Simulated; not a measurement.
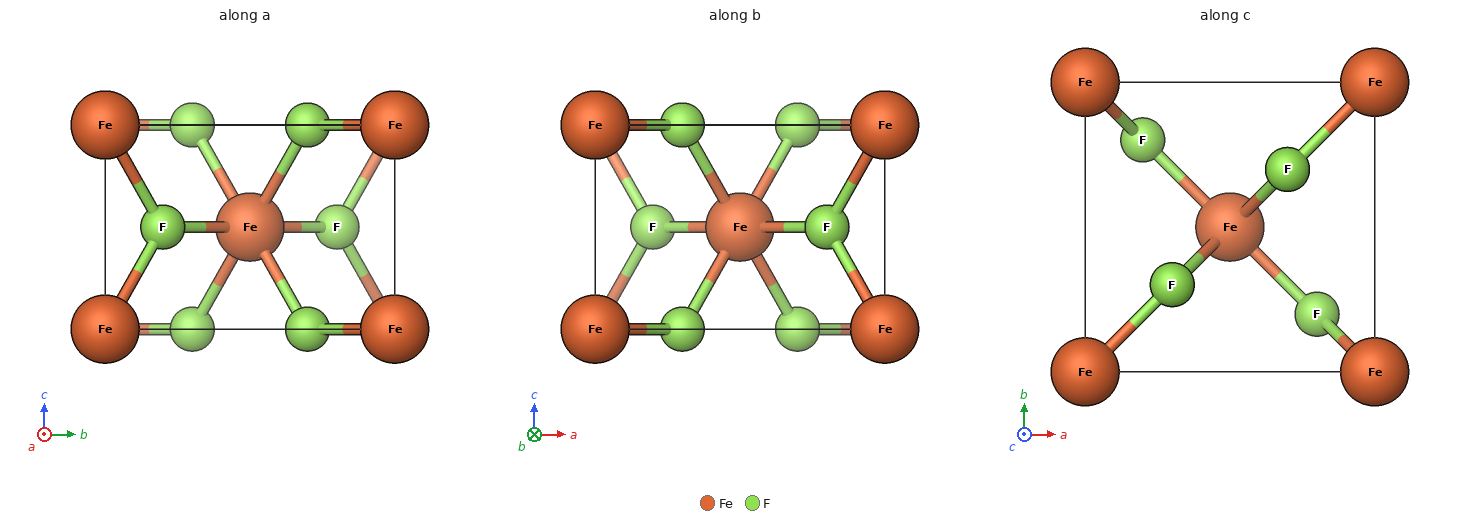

The image is a ball-and-stick drawing of a crystal, viewed along the a axis, along the b axis and along the c axis. Lines trace the edges of the conventional unit cell.

The composition is FeF$_{2}$.

**Which textbook structure type do you recognise?**

Rutile.

**Describe the environment of the F atoms.**

Three Fe.

**How many neighbours does Fe have, and of what kind?**

Each Fe has six F in a distorted octahedral arrangement.

**Does the bonding give isolated units, chains, sheets or a framework?**

The bonds build a three-dimensional framework.

The model was built from a structure as deposited in the Crystallography Open Database. Earlier steps of the study may have refined or changed the cell and positions. A calculation with the program used it as input.

Run time: the run behind this (6 atoms in its input) took 17 s of wall time on 2 threads of Intel Xeon 6975P-C (Granite Rapids), with a peak memory of 0.63 GiB. The host was shared, so the time is rough. The program was a development build.
